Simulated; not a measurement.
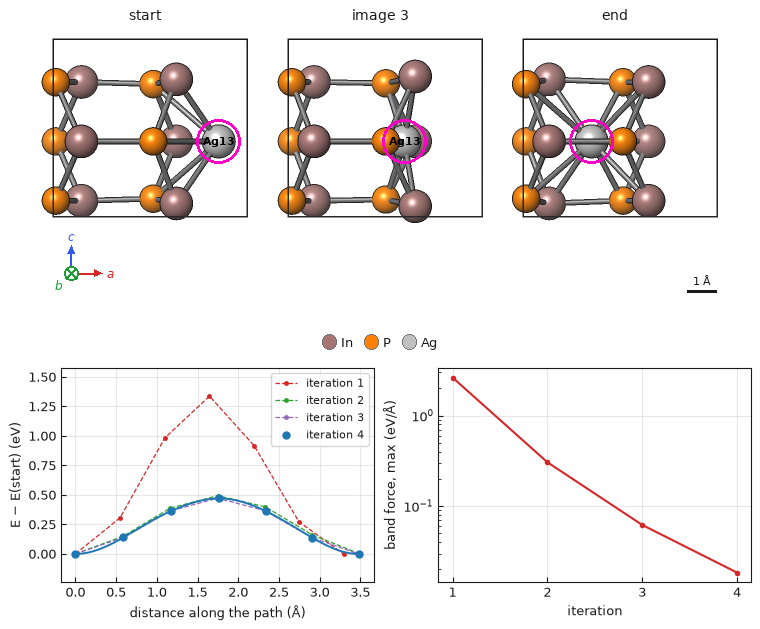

A search for the minimum-energy path of a defect cell of composition In6AgP6 (cell charge +1) (13 atoms in the cell) by the nudged elastic band. Images are numbered from 0 (start) to 6 (end). The plot follows the band through its iterations. The picture is a ball-and-stick view of the simulation cell (origin moved), seen along the b axis. The moving atom is ringed, with any periodic copies. Bonds to atoms that aren't drawn are left out.

All numbers below come from an electronic-structure code, DFT PBEsol, scalar-relativistic, plane waves, PAW.

Input
```yaml
crystal:
  lattice:
    - [0.0, 0.0, 6.8109863101]
    - [0.0, 7.185734029, 0.0]
    - [-6.223028214, -3.5928670145, 0.0]
  atoms:
    - { symbol: In, position: [0.5058224115, 0.3346761126, 0.3347193316] }
    - { symbol: In, position: [0.5057337545, 0.9999971307, 0.6653977569] }
    - { symbol: In, position: [0.5057395956, 0.6653607385, 1.0000357177] }
    - { symbol: In, position: [-0.0058322714, 0.6504504379, 0.6504258278] }
    - { symbol: In, position: [-0.005860741, 0.3495217128, 0.9999642823] }
    - { symbol: In, position: [-0.0059406019, 0.9999519984, 0.3495186396] }
    - { symbol: P, position: [0.875593978, 0.3226738463, 0.3226608253] }
    - { symbol: P, position: [0.8754881557, 1.0000028693, 0.6773213965] }
    - { symbol: P, position: [0.8755130835, 0.677260743, 0.9999626658] }
    - { symbol: P, position: [0.3740649525, 0.6665534776, 0.6666076365] }
    - { symbol: P, position: [0.3740549726, 0.3334689911, 1.0000678334] }
    - { symbol: P, position: [0.3740107996, 1.000010442, 0.3335141079] }
    - { symbol: Ag, position: [0.212352546, 2.40177e-05, 9.33262e-05] }
total_charge: 1
basis:
  ecutwfc: 420
  xc_grid: 2
kpoints:
  mp_grid: { grid: [2, 2, 2], shift: [0.0, 0.0, 0.0] }
hamiltonian:
  xc: pbesol
scf:
  occupations: { method: gaussian, width: 0.02 }
output:
  forces: true
neb:
  images: 5
  f_tol: 0.05
  max_iterations: 70
  order_check: false
  final_atoms:
    - { symbol: In, position: [0.494139259, 0.3495574304, 0.3495217128] }
    - { symbol: In, position: [0.4941677286, 1.00002461, 0.6504504379] }
    - { symbol: In, position: [0.4940593981, 0.6504333587, 0.9999519984] }
    - { symbol: In, position: [0.0057395956, 0.6653250208, 0.6653607385] }
    - { symbol: In, position: [0.0057337545, 0.3345993738, 0.9999971307] }
    - { symbol: In, position: [0.0058224115, 0.999956781, 0.3346761126] }
    - { symbol: P, position: [0.8740549726, 0.3334011576, 0.3334689911] }
    - { symbol: P, position: [0.8740649525, 0.9999458412, 0.6665534776] }
    - { symbol: P, position: [0.8740107996, 0.6664963341, 1.000010442] }
    - { symbol: P, position: [0.3755130835, 0.6772980772, 0.677260743] }
    - { symbol: P, position: [0.3754881557, 0.3226814728, 1.0000028693] }
    - { symbol: P, position: [0.375593978, 1.000013021, 0.3226738463] }
    - { symbol: Ag, position: [-0.287647454, -6.93085e-05, 2.40177e-05] }
```

Command:
```bash
dft run input.yaml --threads 4 --pin off --max-ram 10240MiB --backend cpu --events-out ev --progress --plain --runs-dir out
```

> Did the band converge, and can the barrier be trusted?

The run is converged, with reservations. The band converged in 4 iterations. The largest component of the band force went from 2.6 to 0.018 eV/Å. The climbing image converged on the top of the path. Its curvatures weren't checked. The first iteration put the highest image at 1.34 eV. The two ends have the same energy, and the highest point, image 3, lies 0.47 eV above the start.

Limits of the set-up: the periodic images lie only 6.8 Å apart, so the values are limited by the cell's size; the cell is charged, on a uniform background, and energies carry no finite-size correction.

Timing: the PBEsol path search behind this (13 atoms in its input) took 3.1 min of wall time on 4 threads of Intel Xeon at 2.5 GHz (Skylake/Cascade Lake), with a peak memory of 1.7 GiB. The host was shared, and the program was a development build.
